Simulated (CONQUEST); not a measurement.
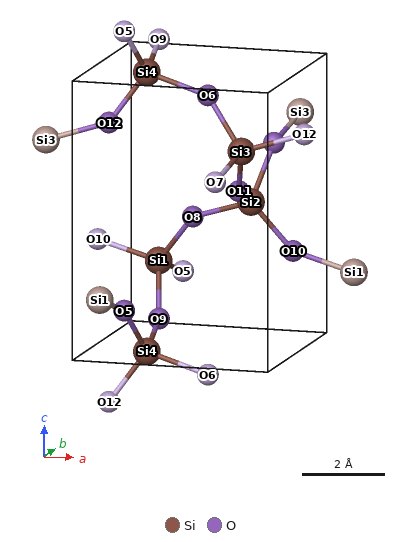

Fig. 1: The input geometry (ball-and-stick view of the cell of the calculation, seen slightly off an axis; neighbours outside the cell are drawn fainter; atoms are numbered from 1 in the order of the input). Near neighbours in the crystal (not all of them lie inside the picture): Si has 4 O at 1.53 to 1.68 Å; O has 2 Si at 1.53 to 1.68 Å.

Single-point calculation, with input and output: SiO$_{2}$ (part 1 of 2)

- system: SiO$_{2}$ (P1, 12 atoms in the cell)
- method: Kohn-Sham DFT of a periodic cell, PBE, PseudoDojo NC PBE, no spin polarisation (CONQUEST 1.3)

The structure derives from an entry of the Crystallography Open Database. It belongs to a series of runs on one base structure; here: atoms moved at random by about 0.05 A.

The program's output
```
Simulation cell dimensions:     9.4146 a0 x     9.4146 a0 x    13.1582 a0

      Atomic coordinates (a0)
         Atom         X         Y         Z  Species
            1    1.8874    7.5356    3.3259        1
            2    6.6427    6.5333    6.5632        1
            3    7.5448    1.9930    9.8954        1
            4    2.7418    2.8132    0.0229        1
            5    2.2194    0.9318    2.2913        2
            6    5.7696    2.5324   12.3266        2
            7    7.1517    8.5166    8.9960        2
            8    3.7209    6.9240    5.6257        2
            9    2.4613    5.6858    0.9899        2
           10    8.4717    7.1878    4.2368        2
           11    6.9025    3.7051    7.6524        2
           12    1.0685    2.2933   10.8160        2
        This calculation includes non-local pseudopotentials,
         with a maximum core radius of      7.12043063

    Job title: SiO2
    Job to be run: static calculation

    Ground state search:
      Support functions represented with PAO basis
      1:1 PAO to SF mapping
      Non-spin-polarised electrons
      Solving for the K matrix using order N with LNV

    Integration grid size:     60 x   60 x   80

    Integration grid spacing:  0.157 a0 x 0.157 a0 x 0.164 a0

    Number of species:  2
    --------------------------------------------------------
    |   #  mass (au)  Charge (e)  SF Rad (a0)  NSF  Label  |
    --------------------------------------------------------
    |   1     28.090       4.000        7.401    4  Si     |
    |   2     16.000       6.000        5.099    4  O      |
    --------------------------------------------------------
          SCF tolerance:                 0.00001000
          SCF iterations:                30
          O(N) tolerance:                0.00000100
          O(N) iterations:               60

          Density Matrix range  = 16.0000 a0

    The functional used will be GGA PBE96

           radial cut-off to be used is taken to be max PAO cut-off radius for this species:    7.120431

           greatest ang. mom. for making density from PAOs:  1

           radial cut-off to be used is taken to be max PAO cut-off radius for this species:    4.914330

           greatest ang. mom. for making density from PAOs:  1
    Minimum blocs/proc is     4500. Maximum blocs/proc is     4500
    set_atom_dens: In set_atomic_density, electrons :      64.000000000000
    InvS: starting loop
    InvS: Iter:   1   omega:      0.95936 deltaomega:      0.95936 R:      0.14137
    InvS: Iter:   2   omega:      0.92256 deltaomega:     -0.03680 R:      0.13864
    InvS: Iter:   3   omega:      0.85866 deltaomega:     -0.06391 R:      0.13375
    InvS: Iter:   4   omega:      0.75984 deltaomega:     -0.09881 R:      0.12582
    InvS: Iter:   5   omega:      0.63088 deltaomega:     -0.12896 R:      0.11464
    InvS: Iter:   6   omega:      0.49030 deltaomega:     -0.14059 R:      0.10107
    InvS: Iter:   7   omega:      0.36042 deltaomega:     -0.12988 R:      0.08665
    InvS: Iter:   8   omega:      0.26368 deltaomega:     -0.09674 R:      0.07412
    InvS: Iter:   9   omega:      0.19049 deltaomega:     -0.07318 R:      0.06300
    InvS: Iter:  10   omega:      0.11366 deltaomega:     -0.07683 R:      0.04866
    InvS: Iter:  11   omega:      0.04600 deltaomega:     -0.06766 R:      0.03096
    InvS: Iter:  12   omega:      0.01022 deltaomega:     -0.03578 R:      0.01459
    InvS: Iter:  13   omega:      0.00102 deltaomega:     -0.00919 R:      0.00462
    InvS: Iter:  14   omega:      0.00040 deltaomega:     -0.00062 R:      0.00290
    InvS: Iter:  15   omega:      0.00042 deltaomega:      0.00002 R:      0.00296
    InvS: truncation error reached after  15 iterations

    Screened ion int: energy:    -112.500225002784 Ha

    new_SC_potl: Starting.  Tolerance:  0.10000E-04

    PulayMixSC: Starting Pulay mixing, A_up =  0.500 A_dn =  0.500
    PulayMixSC: Spin non-polarised calculation.

    FindDM: tol:    0.0000010000  number of L iterations:    60
    InitMcW: electrons:       64.00 orbitals:       96.00
    InitMcW: SX is           47.956713
    InitMcW: SX/no is         0.999098
    InitMcW: mubar, lambda for spin = 1 are:        -0.369974        2.754896
    McWMin: iteration   1 energy for spin 1      -12.825542 Ha mid-point:         0.665544
    McWMin: iteration   2 energy for spin 1      -13.044957 Ha mid-point:         0.664762
    McWMin: iteration   3 energy for spin 1      -13.334654 Ha mid-point:         0.663394
    McWMin: iteration   4 energy for spin 1      -13.715092 Ha mid-point:         0.661020
    McWMin: iteration   5 energy for spin 1      -14.210280 Ha mid-point:         0.656964
    McWMin: iteration   6 energy for spin 1      -14.845363 Ha mid-point:         0.650213
    McWMin: iteration   7 energy for spin 1      -15.639686 Ha mid-point:         0.639486
    McWMin: iteration   8 energy for spin 1      -16.590723 Ha mid-point:         0.623786
    McWMin: iteration   9 energy for spin 1      -17.643859 Ha mid-point:         0.604108
    McWMin: iteration  10 energy for spin 1      -18.659537 Ha mid-point:         0.586263
    McWMin: iteration  11 energy for spin 1      -19.449152 Ha mid-point:         0.579561
    McWMin: iteration  12 energy for spin 1      -19.929074 Ha mid-point:         0.581223
    McWMin: iteration  13 energy for spin 1      -20.169962 Ha mid-point:         0.569595
    McWMin: iteration  14 energy for spin 1      -20.280685 Ha mid-point:         0.532332
    McWMin: iteration  15 energy for spin 1      -20.329295 Ha mid-point:         0.452665
    McWMin: iteration  16 energy for spin 1      -20.349236 Ha mid-point:         0.347889
    McWMin: iteration  17 energy for spin 1      -20.359027 Ha mid-point:         0.278369
    McWMin: iteration  18 energy for spin 1      -20.365113 Ha mid-point:         0.237498
    McWMin: iteration  19 energy for spin 1      -20.369462 Ha mid-point:         0.212414
    McWMin: iteration  20 energy for spin 1      -20.372778 Ha mid-point:         0.194761
    McWMin: iteration  21 energy for spin 1      -20.375381 Ha mid-point:         0.180782
    McWMin: iteration  22 energy for spin 1      -20.377454 Ha mid-point:         0.168903
    McWMin: iteration  23 energy for spin 1      -20.379116 Ha mid-point:         0.158438
    McWMin: iteration  24 energy for spin 1      -20.380452 Ha mid-point:         0.149052
    McWMin: iteration  25 energy for spin 1      -20.381526 Ha mid-point:         0.140553
    McWMin: iteration  26 energy for spin 1      -20.382387 Ha mid-point:         0.132816
    McWMin: iteration  27 energy for spin 1      -20.383072 Ha mid-point:         0.125744
    McWMin: iteration  28 energy for spin 1      -20.383611 Ha mid-point:         0.119261
    McWMin: iteration  29 energy for spin 1      -20.384028 Ha mid-point:         0.113304
    McWMin: iteration  30 energy for spin 1      -20.384342 Ha mid-point:         0.107818
    McWMin: iteration  31 energy for spin 1      -20.384568 Ha mid-point:         0.102756
    McWMin: iteration  32 energy for spin 1      -20.384720 Ha mid-point:         0.098075
    McWMin: iteration  33 energy for spin 1      -20.384806 Ha mid-point:         0.093738
    McWMin: iteration  34 energy for spin 1      -20.384836 Ha mid-point:         0.089710
    McWMin: rounding error found, spin:   1        0.089710      -20.384836        0.085962      -20.384816
    McWMin: after  35 iterations, energy is       -40.769631 Ha

    earlyDM: starting
    earlyDM: iteration:   1 Energy:       -40.786906 Ha Residual:     0.325786E-01
    earlyDM: dE        -0.004195 Ha linearity:         0.009969
    earlyDM: iteration:   2 Energy:       -40.791106 Ha Residual:     0.308027E-01
    earlyDM: transition to lateDM after   2 iterations
    lateDM:  iteration:   1 Energy:       -40.791106 Ha Residual:     0.303498E-01
    lateDM: R2 is     0.170193E+00
    lateDM: Residual before electron gradient correction:     0.229980E-01
    lateDM: New residual:     0.215865E-01
    lateDM:  iteration:   2 Energy:       -40.828535 Ha Residual:     0.215865E-01
    lateDM: R2 is     0.130322E+00
    lateDM: Residual before electron gradient correction:     0.101183E-01
    lateDM: New residual:     0.833887E-02
    lateDM:  iteration:   3 Energy:       -40.910372 Ha Residual:     0.833887E-02
    lateDM: R2 is     0.753993E-01
    lateDM: Residual before electron gradient correction:     0.452352E-02
    lateDM: New residual:     0.358692E-02
    lateDM:  iteration:   4 Energy:       -40.938457 Ha Residual:     0.358692E-02
    lateDM: R2 is     0.490138E-01
    lateDM: Residual before electron gradient correction:     0.193930E-02
    lateDM: New residual:     0.162041E-02
    lateDM:  iteration:   5 Energy:       -40.948301 Ha Residual:     0.162041E-02
    lateDM: R2 is     0.334654E-01
    lateDM: Residual before electron gradient correction:     0.103644E-02
    lateDM: New residual:     0.901530E-03
    lateDM:  iteration:   6 Energy:       -40.952085 Ha Residual:     0.901530E-03
    lateDM: R2 is     0.261012E-01
    lateDM: Residual before electron gradient correction:     0.633326E-03
    lateDM: New residual:     0.574664E-03
    lateDM:  iteration:   7 Energy:       -40.954348 Ha Residual:     0.574664E-03
    lateDM: R2 is     0.207736E-01
    lateDM: Residual before electron gradient correction:     0.335405E-03
    lateDM: New residual:     0.311560E-03
    lateDM:  iteration:   8 Energy:       -40.956291 Ha Residual:     0.311560E-03
    lateDM: R2 is     0.149672E-01
    lateDM: Residual before electron gradient correction:     0.181329E-03
    lateDM: New residual:     0.164657E-03
    lateDM:  iteration:   9 Energy:       -40.957408 Ha Residual:     0.164657E-03
    lateDM: R2 is     0.107955E-01
    lateDM: Residual before electron gradient correction:     0.103442E-03
    lateDM: New residual:     0.867532E-04
    lateDM:  iteration:  10 Energy:       -40.957957 Ha Residual:     0.867532E-04
    lateDM: R2 is     0.776235E-02
    lateDM: Residual before electron gradient correction:     0.536734E-04
    lateDM: New residual:     0.435446E-04
    lateDM:  iteration:  11 Energy:       -40.958222 Ha Residual:     0.435446E-04
    lateDM: R2 is     0.548999E-02
    lateDM: Residual before electron gradient correction:     0.273213E-04
    lateDM: New residual:     0.229631E-04
    lateDM:  iteration:  12 Energy:       -40.958340 Ha Residual:     0.229631E-04
    lateDM: R2 is     0.403850E-02
    lateDM: Residual before electron gradient correction:     0.142894E-04
    lateDM: New residual:     0.127756E-04
    lateDM:  iteration:  13 Energy:       -40.958397 Ha Residual:     0.127756E-04
    lateDM: R2 is     0.308008E-02
    lateDM: Residual before electron gradient correction:     0.875292E-05
    lateDM: New residual:     0.790615E-05
    lateDM:  iteration:  14 Energy:       -40.958428 Ha Residual:     0.790615E-05
    lateDM: R2 is     0.246876E-02
    lateDM: Residual before electron gradient correction:     0.538734E-05
    lateDM: New residual:     0.486898E-05
    lateDM:  iteration:  15 Energy:       -40.958450 Ha Residual:     0.486898E-05
    lateDM: R2 is     0.197012E-02
    lateDM: Residual before electron gradient correction:     0.365960E-05
    lateDM: New residual:     0.320512E-05
    lateDM:  iteration:  16 Energy:       -40.958463 Ha Residual:     0.320512E-05
    lateDM: R2 is     0.163059E-02
    lateDM: Residual before electron gradient correction:     0.252441E-05
    lateDM: New residual:     0.211387E-05
    lateDM:  iteration:  17 Energy:       -40.958472 Ha Residual:     0.211387E-05
    lateDM: R2 is     0.131677E-02
    lateDM: Residual before electron gradient correction:     0.167938E-05
    lateDM: New residual:     0.130045E-05
    lateDM:  iteration:  18 Energy:       -40.958478 Ha Residual:     0.130045E-05
    lateDM: R2 is     0.103181E-02
    lateDM: Residual before electron gradient correction:     0.114214E-05
    lateDM: New residual:     0.782910E-06

    lateDM: reached residual of     0.782910E-06 after  18 iterations

          Harris-Foulkes Energy            :      -149.391332901065169 Ha
          (TS=0 as O(N) or entropic contribution is negligible)
          DFT Total Energy                 :      -148.038561524886433 Ha
          Total number of electrons        :        63.999999999999510
    PulayMixSC: Pulay iteration     1 residual:              0.99829E-02

    FindDM: tol:    0.0000010000  number of L iterations:    60

    earlyDM: starting
    earlyDM: iteration:   1 Energy:       -33.716747 Ha Residual:     0.338338E-01
    earlyDM: dE        -0.004492 Ha linearity:         0.010137
    earlyDM: iteration:   2 Energy:       -33.721239 Ha Residual:     0.332232E-01
    earlyDM: transition to lateDM after   2 iterations
    lateDM:  iteration:   1 Energy:       -33.721239 Ha Residual:     0.332230E-01
    lateDM: R2 is     0.180598E+00
    lateDM: Residual before electron gradient correction:     0.502147E-02
    lateDM: New residual:     0.435143E-02
    lateDM:  iteration:   2 Energy:       -33.956459 Ha Residual:     0.435143E-02
    lateDM: R2 is     0.537642E-01
    lateDM: Residual before electron gradient correction:     0.315234E-02
    lateDM: New residual:     0.274755E-02
    lateDM:  iteration:   3 Energy:       -33.961127 Ha Residual:     0.274755E-02
    lateDM: R2 is     0.456027E-01
    lateDM: Residual before electron gradient correction:     0.130446E-02
    lateDM: New residual:     0.121951E-02
    lateDM:  iteration:   4 Energy:       -33.970034 Ha Residual:     0.121951E-02
    lateDM: R2 is     0.313193E-01
    lateDM: Residual before electron gradient correction:     0.848693E-03
    lateDM: New residual:     0.782905E-03
    lateDM:  iteration:   5 Energy:       -33.973863 Ha Residual:     0.782905E-03
    lateDM: R2 is     0.251033E-01
    lateDM: Residual before electron gradient correction:     0.417399E-03
    lateDM: New residual:     0.389700E-03
    lateDM:  iteration:   6 Energy:       -33.977765 Ha Residual:     0.389700E-03
    lateDM: R2 is     0.173927E-01
    lateDM: Residual before electron gradient correction:     0.251911E-03
    lateDM: New residual:     0.230148E-03
    lateDM:  iteration:   7 Energy:       -33.979462 Ha Residual:     0.230148E-03
    lateDM: R2 is     0.127485E-01
    lateDM: Residual before electron gradient correction:     0.133185E-03
    lateDM: New residual:     0.113966E-03
    lateDM:  iteration:   8 Energy:       -33.980441 Ha Residual:     0.113966E-03
    lateDM: R2 is     0.890101E-02
    lateDM: Residual before electron gradient correction:     0.710793E-04
    lateDM: New residual:     0.642794E-04
    lateDM:  iteration:   9 Energy:       -33.980754 Ha Residual:     0.642794E-04
    lateDM: R2 is     0.721568E-02
    lateDM: Residual before electron gradient correction:     0.511300E-04
    lateDM: New residual:     0.466642E-04
    lateDM:  iteration:  10 Energy:       -33.980902 Ha Residual:     0.466642E-04
    lateDM: R2 is     0.619089E-02
    lateDM: Residual before electron gradient correction:     0.364601E-04
    lateDM: New residual:     0.305732E-04
    lateDM:  iteration:  11 Energy:       -33.981074 Ha Residual:     0.305732E-04
    lateDM: R2 is     0.495122E-02
    lateDM: Residual before electron gradient correction:     0.254764E-04
    lateDM: New residual:     0.184376E-04
    lateDM:  iteration:  12 Energy:       -33.981204 Ha Residual:     0.184376E-04
    lateDM: R2 is     0.382887E-02
    lateDM: Residual before electron gradient correction:     0.181069E-04
    lateDM: New residual:     0.120884E-04
    lateDM:  iteration:  13 Energy:       -33.981262 Ha Residual:     0.120884E-04
    lateDM: R2 is     0.313152E-02
    lateDM: Residual before electron gradient correction:     0.126457E-04
    lateDM: New residual:     0.772499E-05
    lateDM:  iteration:  14 Energy:       -33.981301 Ha Residual:     0.772499E-05
    lateDM: R2 is     0.250440E-02
```

Command: `OMP_NUM_THREADS=1 Conquest`.
